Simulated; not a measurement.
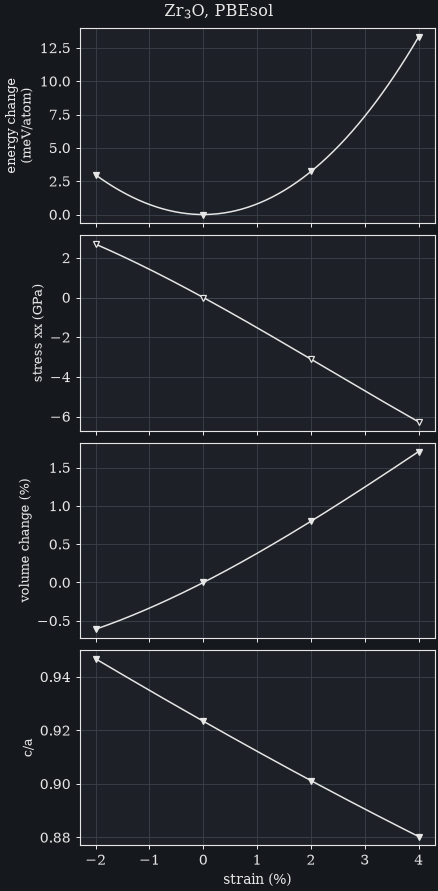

The picture above shows the energy change, stress xx, volume change and c/a against strain for Zr₃O, space group P6_322 (No. 182).

Cell as given: a = 5.584 Å, b = 5.584 Å, c = 5.156 Å, α = 90.00°, β = 90.00°, γ = 120.00°; 8 atoms.

Method: energy, stress and cell of a relaxed crystal along a series of strains, atoms and what the cell freedom names relaxed within the symmetry; stress is positive in compression; plane waves with PAW datasets, Γ-centred k mesh; energies extrapolated to zero smearing. Level: PBEsol, no spin polarisation.

wave cutoff 420 eV; k mesh 6×6×8; occupations Gaussian; smearing width 0.1 eV; strain kind uniaxial along a; cell freedom lengths b and c free, angles held.

Does the undistorted structure sit at the bottom of the curve?

Answer. Yes: the energy rises on both sides of the starting structure, which is therefore a minimum along this path.

How does the stress xx vary with strain?

Answer. It falls from 2.69 GPa at strain −2 % to −6.27 GPa at 4 %, and changes sign near 0 %.

Wall times with 8 atoms in the input: PBEsol single point, 19 s; PBEsol cell relaxation (3 runs), 5.6 to 6.8 min each. They ran on 2 threads of AMD EPYC 7R43 (Zen 3). This isn't a like-for-like benchmark. The hosts were shared with other jobs. The program was a development build.
